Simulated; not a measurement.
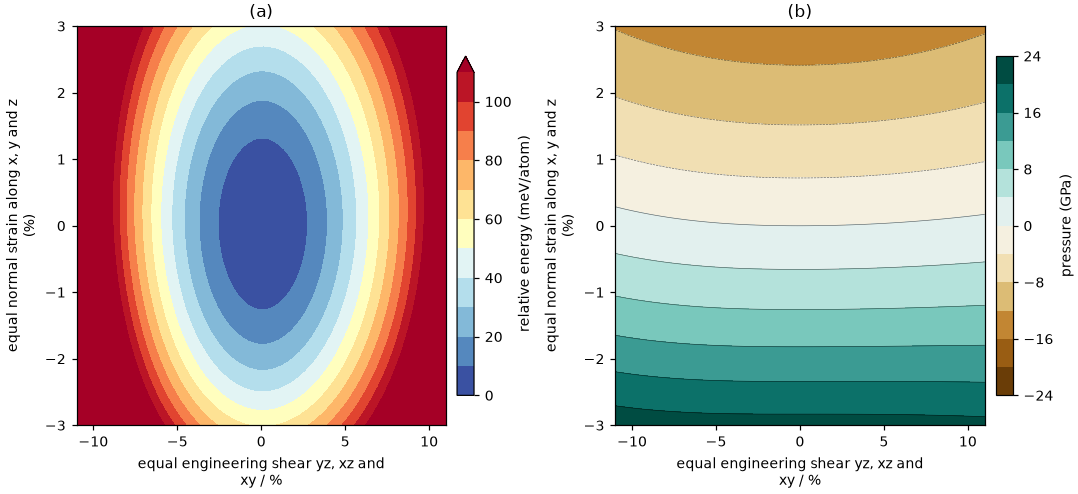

AlGaN2 (P-4m2, No. 115; 4 atoms in the cell). The energy is mapped over two homogeneous strains (x along [1 0 0], y along [0 1 0], z along [0 0 1] of the conventional cell). Coordinates scanned: (1) equal engineering shear yz, xz and xy; (2) equal normal strain along x, y and z. Relaxed at each point: the atoms inside the fixed cell. The grid has 5 × 5 points. Points are written as (first, second). Energies are in meV/atom, from the lowest grid point. The calculation used an electronic-structure code, DFT PBEsol, scalar-relativistic, plane waves, PAW. Settings: cutoff 520 eV, k-mesh 8×8×6 in the order of the run's cell vectors, gaussian smearing 0.05 eV, no spin polarisation.

Panel (a) is the energy; panel (b) is the computed pressure, in GPa.

Drawn: filled contours, one colour for all values above the top of the scale. Between grid points the surface is interpolated.

How does the pressure vary over the map, and what is it at the lowest grid point?

Answer. It runs from −14.4 GPa at (0.0 %, 3.0 %) to 22.4 GPa at (−11.0 %, −3.0 %). At the lowest grid point, (0.0 %, 0.0 %), it is 0.0 GPa.

PAW datasets: the set soft_1.

The run behind this (4 atoms in its input) took 19 min of wall time on one thread of Arm Neoverse V2. Command: `dft run input.yaml --threads 1 --pin off --max-ram 2048MiB --backend cpu --events-out ev --progress --plain --runs-dir out`. The host was shared, and the program was a development build.
